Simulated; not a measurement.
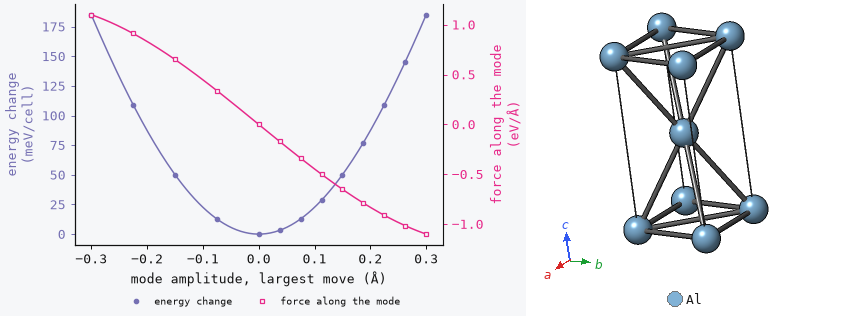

The picture above shows the energy change and force along the mode against mode amplitude for Al, space group Fm-3m (No. 225). The cell is drawn beside the plot.

Starting cell:
```xyz
2
Lattice="0.0000 -1.9914 -1.9914 -1.9914 0.0000 -1.9914 1.9914 1.9914 -3.9827" Properties=species:S:1:pos:R:3 pbc="T T T"
Al    0.0000    0.0000   -3.9827
Al    0.0000    0.0000    0.0000
```

Displacement pattern for amplitude 1 (x, y, z for each atom, in the order of the cell):
| atom | x | y | z |
| --- | --- | --- | --- |
| Al1 | −0.41 | −0.41 | −0.82 |
| Al2 | 0.41 | 0.41 | 0.82 |

How it was computed, with an electronic-structure code: a normal mode of the cell frozen into a crystal at growing amplitude, by plane-wave density functional theory with PAW datasets, free energies less that of the undisturbed cell; scalar-relativistic. Level: PBE with D3(BJ), no spin polarisation.

wave cutoff 420 eV; k mesh 24×24×24; occupations Gaussian; smearing width 0.15 eV; k shift (0, 0, 0) (mesh steps); start relaxed.

The points at mode amplitude −0.225, −0.075, 0.15 and 0.3 follow from computed ones by symmetry.

Question: Is the given structure stable along this path?

Answer: Yes: the energy rises on both sides of the starting structure, which is therefore a minimum along this path.

Question: How does the force along the mode vary with mode amplitude?

Answer: It falls from 1.10 eV/Å at mode amplitude −0.3000 Å to −1.10 eV/Å at 0.3000 Å, and changes sign near 0.000 Å.

Question: What does the calculation give for the harmonic force constant k (E = k x²/2 near the start)?

Answer: 4.58 eV/Å².

Timing: 9 of the runs behind this (PBE+D3(BJ) single point; inputs of 2 atoms) needed 15 to 55 s of wall time each (median 42 s), on 2 threads of Intel Xeon at 2.7 GHz. Launch command: `dft run input.yaml --threads 2 --pin off --max-ram 5120MiB --backend cpu --events-out ev --progress --plain --runs-dir out`. The hosts were shared, and the program was a development build.
